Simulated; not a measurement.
System: AlGaAs₂, space group R3m (No. 160).

Input of the run:
```
crystal:
  lattice:
    - [2.0421091608, 1.1790122737, 6.6675686321]
    - [-2.0421091608, 1.1790122737, 6.6675686321]
    - [0.0, -2.3580245474, 6.6675686321]
  atoms:
    - { symbol: Al, position: [0.99973784, 0.99973784, 0.99973784] }
    - { symbol: Ga, position: [0.5001536123, 0.5001536123, 0.5001536123] }
    - { symbol: As, position: [0.1246304248, 0.1246304248, 0.1246304248] }
    - { symbol: As, position: [0.6254791229, 0.6254791229, 0.6254791229] }
basis:
  ecutwfc: 420
kpoints:
  mp_grid: { grid: [12, 12, 12] }
hamiltonian:
  xc: pbe
scf:
  occupations: { method: fixed }
output:
  eigenvalues: true
phonons:
  method: dfpt
  dielectric: true
  rigid_motions: translations
  eigenvectors: true
```

Run as:
```bash
dft run input.yaml --threads 2 --pin off --max-ram 7168MiB --backend cpu --events-out ev --progress --plain --runs-dir out
```

Calculation: infrared-active and silent optical phonons at the zone centre of an insulator with atoms at rest in the given cell, intensity summed over the level, zero macroscopic field, imaginary frequencies are negative; PAW. Level: PBE, no spin polarisation.

| setting | value |
| --- | --- |
| wave cutoff | 420 eV |
| k mesh | 12×12×12 |
| occupations | fixed |
| volume relative to the relaxed cell | 1.02 |

Predict the infrared spectrum of the zone-centre phonons.

The strongest infrared line is at 335.3 cm⁻¹, followed by 339.9 (58 % of it), 238.1 (49 % of it) and 227.2 (22 % of it).

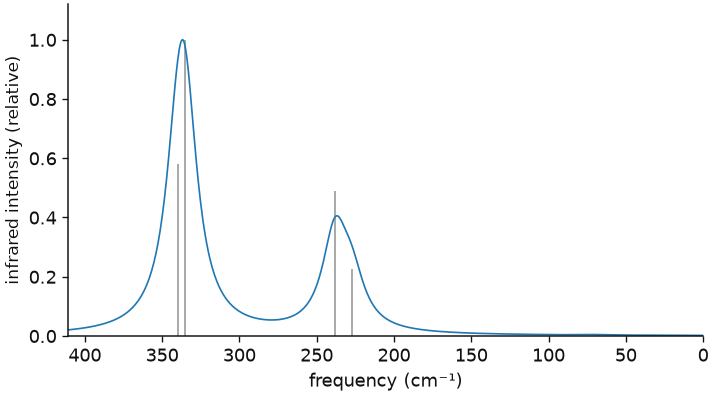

Lines are broadened by Lorentzians of 20 cm⁻¹ full width; the spectrum is scaled to its strongest line. These are zero-field (TO) frequencies; inactive modes don't show.

Keep in mind: a crossing between the sampled k points may be missed; response not fully shown to be converged on the k mesh.

Cost: the PBE phonon run behind this needed 13 min of wall time on 2 threads of Intel Xeon 6975P-C (Granite Rapids), with a peak memory of 5.2 GiB. The host was shared, and the program was a development build.
